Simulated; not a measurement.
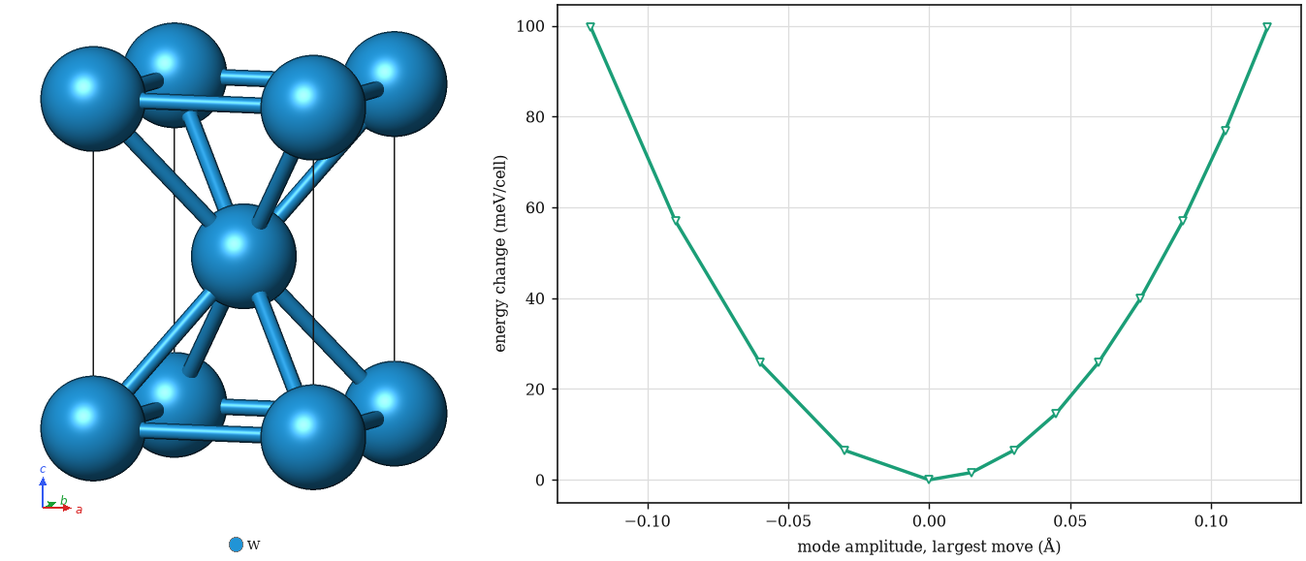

Computed with an electronic-structure code: a normal mode of the cell frozen into a crystal at growing amplitude, by plane-wave density functional theory with PAW datasets, free energies less that of the undisturbed cell; scalar-relativistic. Level: r2SCAN, no spin polarisation.

wave cutoff 500 eV; k mesh 22×22×16; occupations Gaussian; smearing width 0.15 eV; k shift (0, 0, 0) (mesh steps); start relaxed.

Starting cell:
```xyz
2
Lattice="0.0000 -2.0086 -2.0086 0.0000 2.0086 -2.0086 4.0172 0.0000 0.0000" Properties=species:S:1:pos:R:3 pbc="T T T"
W     2.0086    0.0000   -2.0086
W     0.0000    0.0000    0.0000
```

Displacement pattern for amplitude 1 (x, y, z for each atom, in the order of the cell):
| atom | x | y | z |
| --- | --- | --- | --- |
| W1 | 0.00 | 0.00 | 1.00 |
| W2 | 0.00 | 0.00 | −1.00 |

Energy change against mode amplitude for W, space group Fm-3m (No. 225). The cell is drawn beside the plot.

The points at mode amplitude −0.09, −0.03, 0.06 and 0.12 follow from computed ones by symmetry.

The energy rises on both sides of the starting structure, which is therefore the lowest of these points. The energy change is 99.6 meV/cell at mode amplitude −0.120 Å and 99.6 meV/cell at 0.120 Å; the lowest computed point is at mode amplitude 0.000 Å (0.0 meV/cell). The harmonic force constant k (E = k x²/2 near the start) is 14.6 eV/Å². The phonon wavenumber is 104 cm⁻¹.

Run times: 9 of the runs behind this (r2SCAN single point; inputs of 2 atoms) needed 12 to 22 s of wall time each (median 20 s), on 2 threads of virtual AMD Turin (Zen 5). Launch command: `dft run input.yaml --threads 2 --pin off --max-ram 5120MiB --backend cpu --events-out ev --progress --plain --runs-dir out`. The hosts were shared, and the program was a development build.
